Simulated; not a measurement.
Take the following structure.

```
Sn S
1.0
     4.06064    0.00000    0.00000
     0.00000   11.57911    0.00000
     0.00000    0.00000    4.06471
Sn S
4 4
Direct
  0.50000 0.62525 0.25000
  0.00000 0.87475 0.75000
  0.00000 0.12525 0.25000
  0.50000 0.37475 0.75000
  0.50000 0.84756 0.25000
  0.00000 0.65244 0.75000
  0.00000 0.34756 0.25000
  0.50000 0.15244 0.75000
```

Question: Describe what this structure looks like.

Answer: This is SnS. The structure has Cmcm (No. 63) symmetry and a base-centred orthorhombic lattice. With Z = 4, the cell contains 4 Sn, 4 S. Each Sn atom is coordinated by five S in a distorted square pyramidal arrangement at 2.57 to 2.89 Å. The S atoms are each bonded to five Sn in a distorted square pyramidal arrangement at 2.57 to 2.89 Å. The bonds build SnS layers parallel to (010).

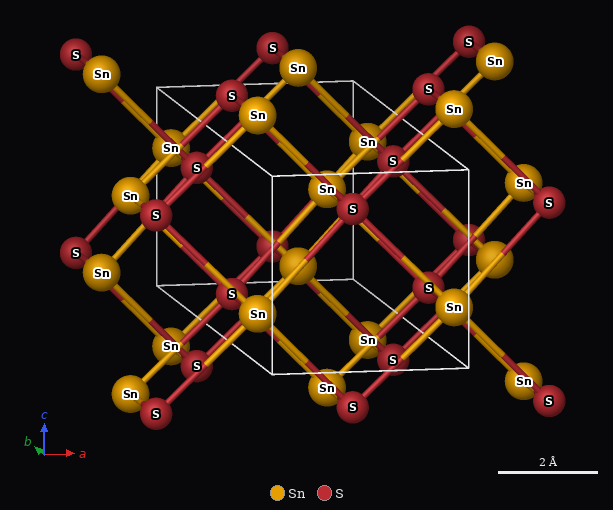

Structure drawing (ball-and-stick), viewed slightly off an axis. Thin lines show the conventional unit cell, with boundary atoms drawn in all their periodic places. Periodic images bonded to atoms of the box are shown as well. Colours: tin orange, sulfur red.

The structure was taken from a measured structure from the Crystallography Open Database. Earlier steps of the study may have refined or changed the cell and positions. It was the input of a calculation with the program.

Timing: the PBE single point behind this (4 atoms in its input) took 0.59 s on 4 threads of AMD EPYC 9R45 (Zen 5). The command was `dft run input.yaml --threads 4 --pin off --max-ram 3686MiB --backend cpu --events-out ev --progress --plain --runs-dir out`. The host was shared, so the time is rough. The program was a development build.
